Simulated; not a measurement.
BiBr3

```
Bi Br
1.0
     7.13231    0.00000    0.02997
     0.00000   12.35115    0.00000
    -2.38524    0.00000    6.39573
Bi Br
4 12
Direct
  0.00000 0.16637 0.00000
  0.50000 0.66637 0.00000
  0.00000 0.83363 0.00000
  0.50000 0.33363 0.00000
  0.24619 0.83030 0.74395
  0.74619 0.33030 0.74395
  0.25381 0.33030 0.25605
  0.75381 0.83030 0.25605
  0.24619 0.16970 0.74395
  0.74619 0.66970 0.74395
  0.25381 0.66970 0.25605
  0.75381 0.16970 0.25605
  0.25715 0.50000 0.73776
  0.75715 0.00000 0.73776
  0.24285 0.00000 0.26224
  0.74285 0.50000 0.26224
```

Space group C2/m; a cell that goes back to a database of computed crystals (as listed there, or changed since), not necessarily the ambient phase; started from the database structure prototype, which need not be the ambient phase.

Theory: DFT, r2SCAN+rVV10, plane waves, PAW.

The density is the valence pseudo-density of a PAW calculation; it isn't the true density close to the nuclei.

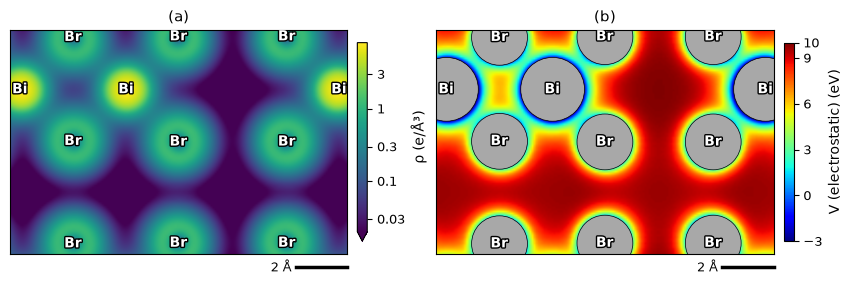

Figure 1. (a) valence electron density; (b) electrostatic potential energy of an electron on the (101̄) plane of the conventional cell. Grey discs cover the atomic cores in the potential map.

**What does the map show?**

Atoms in the plane: Bi and Br.
Bi–Br (2.87 Å): ρ is about 0.31 e/Å³ halfway.
Between the atoms the lowest density in this plane is 0.003 e/Å³.
Outside the cores the potential energy rises away from the atoms and is highest about 2.9 Å from the nearest atoms; its zero is arbitrary.

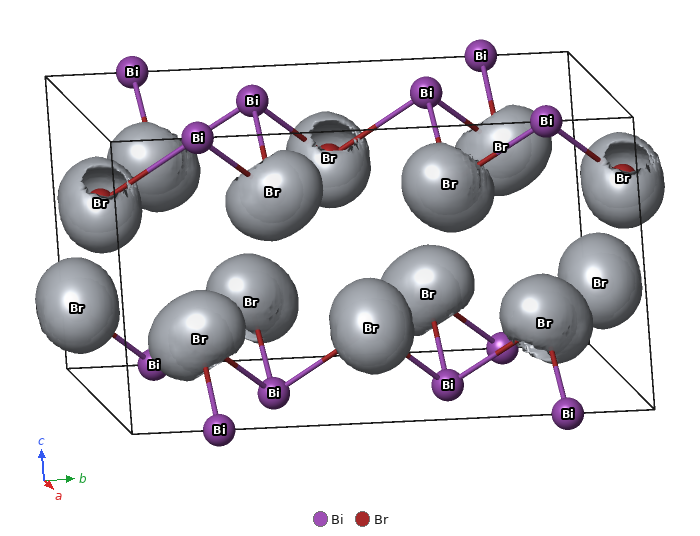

Figure 2. Isosurface of the electron localisation function at 0.85 (grey), seen slightly off an axis. Only the valence region is drawn (cores and ρ < 0.01 e/Å³ removed). Sticks mark near contacts.

**What do the ELF domains correspond to?**

The ELF exceeds this value in twelve regions wrapped around Br (the valence shell of each), counted in one cell of 16 atoms. Any copies at cell faces, edges or corners count once. Profiles from the grid: Bi–Br (2.87 Å): the ELF is about 0.35 at the midpoint.

**Does the calculation make it a metal, or give it a gap?**

It is gapped, with a Kohn–Sham gap of 3.0 eV at the computed k-points, an upper bound to the gap of this method.

Cost: the r2SCAN+rVV10 relaxation behind this (8 atoms in its input) needed 1.8 min of wall time on 4 threads of Arm Neoverse V1, with a peak memory of 1.7 GiB. Launch command: `dft run input.yaml --threads 4 --pin off --max-ram 4608MiB --backend cpu --events-out ev --progress --plain --runs-dir out`. The host was shared with other jobs. The program was a development build.
